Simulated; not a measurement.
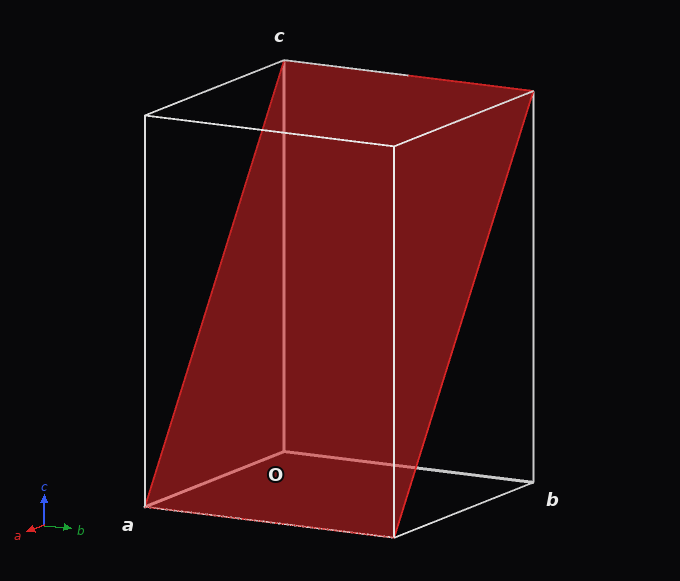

Crystal: Cd2TeSe, the input geometry of an electronic-structure calculation (not necessarily at equilibrium). Every member of one family of equally spaced planes, hx + ky + lz = a whole number, that cuts the unit cell is shaded (one member passes through the origin O, touching the cell only at an edge or corner). Geometry calculated from the standardised cell; symmetry tolerance 0.002 Å.

a = 4.496 Å, b = 4.496 Å, c = 6.322 Å, α = 90.00°, β = 90.00°, γ = 90.00°.

### Index the planes.

(1 0 1); the opposite sign names the same planes. The member next to the origin meets the axes a at 1, b never, c at 1.

### What is the spacing?

d = 3.664 Å.

### The space group is P-4m2, No. 115. How many reflections hkl are equivalent to this one (itself included), and does it occur?

8 reflections are equivalent in the Laue class 4/mmm. The space group allows the reflection.

The r2SCAN single point behind this (16 atoms in its input) took 2.3 min (wall time) on 2 threads of Arm Neoverse V2, with a peak memory of 3.1 GiB. The host was shared with other jobs. The program was a development build.
